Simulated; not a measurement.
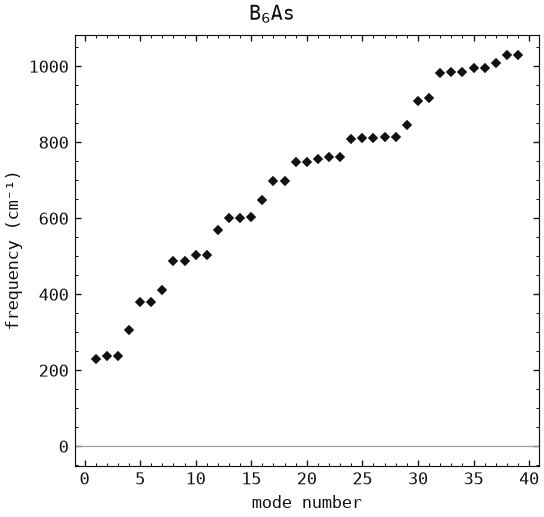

Computed with an electronic-structure code: harmonic phonon frequencies at the zone centre with atoms at rest in the given cell, without the long-range term of polar modes, the three translations left out, imaginary frequencies are negative; plane waves with PAW datasets, Γ-centred k mesh. Level: LDA, no spin polarisation.

wave cutoff 420 eV; k mesh 6×6×6; occupations fixed; pressure 0 GPa; phonon method linear response.

Starting cell:
```
B As
1.0
     3.03876    1.75443    3.91631
    -3.03876    1.75443    3.91631
     0.00000   -3.50886    3.91631
B As
12 2
Direct
  0.01560 0.01560 0.32436
  0.01560 0.32436 0.01560
  0.82188 0.27250 0.82188
  0.82188 0.82188 0.27250
  0.27250 0.82188 0.82188
  0.72750 0.17812 0.17812
  0.17812 0.72750 0.17812
  0.17812 0.17812 0.72750
  0.98440 0.67564 0.98440
  0.98440 0.98440 0.67564
  0.67564 0.98440 0.98440
  0.32436 0.01560 0.01560
  0.60086 0.60086 0.60086
  0.39914 0.39914 0.39914
```

Zone-centre optical phonon frequencies (the three acoustic modes are left out) for B₆As, space group R-3m (No. 166).

No frequency is imaginary, so the structure is stable to these displacements (zone-boundary modes weren't tested here). The highest mode lies at 1030.8 cm⁻¹ (without the field of polar modes).

Run time: the LDA phonon run behind this took 5.1 min (wall time) on 4 threads of Intel Xeon at 2.7 GHz, with a peak memory of 2.8 GiB. Command: `dft run input.yaml --threads 4 --pin off --max-ram 12288MiB --backend cpu --events-out ev --progress --plain --runs-dir out`. The host was shared, and the program was a development build.
